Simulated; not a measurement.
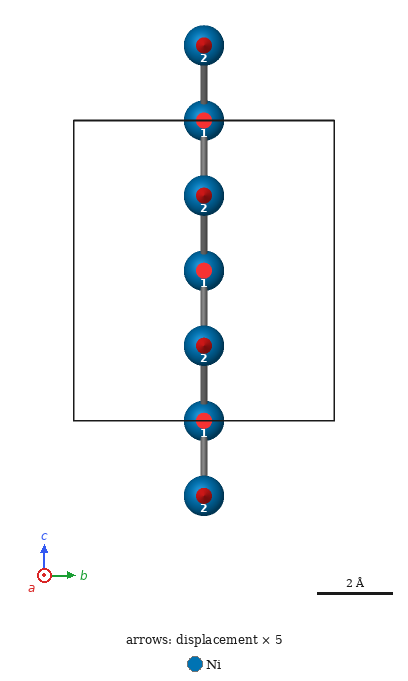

This is a relaxation of a wire of composition Ni. The starting structure is drawn; red arrows show the displacements (the part carried along by the change of the cell is left out), magnified 5 times.

The picture is a ball-and-stick view of the 2 repeat of the cell, with the vacuum cut short, seen along the a axis.

Case: zigzag chain of atoms.

Computed with DFT PBE, scalar-relativistic, plane waves, PAW. (plane-wave cutoff 420 eV; k-point mesh 1 × 1 × 16; occupations gaussian; smearing width 0.05 eV; collinear spin; cell relaxed at fixed a, b, alpha, beta, gamma; force threshold 0.01 eV/Å; at most 45 steps)

What happened in the run?

Answer. The largest moves relative to the layer's centre, 0.15 Å, are those of Ni1 and Ni2. Along the periodic axis the drawn cell goes c 8.061 → 6.790 Å (−15.8 %). Some distances before and after: Ni1–Ni2 2.253 → 2.141 Å. Among the angles between lasting bonds that change: Ni2–Ni1–Ni2 126.9° → 104.9°. Over 10 accepted moves (14 points after the start) the energy falls by 0.235 eV per cell of the calculation. The largest force component goes from 0.017 to 0.0017 eV/Å. The line search rejected the trial steps at points 2, 10, 11 of the run, counted from 0. At 1 point the geometry stayed and the basis and grid were re-selected for the new cell (energy shift of 3.0 meV per cell of the calculation at most each time). Cost: 7.7 min on 2 threads of Intel(R) Xeon(R) Processor @ 2.50GHz (Skylake/Cascade Lake), on a shared host, peak memory 0.66 GiB.

Limits of the set-up: the k-point mesh may be coarse for a cell with partly filled bands.
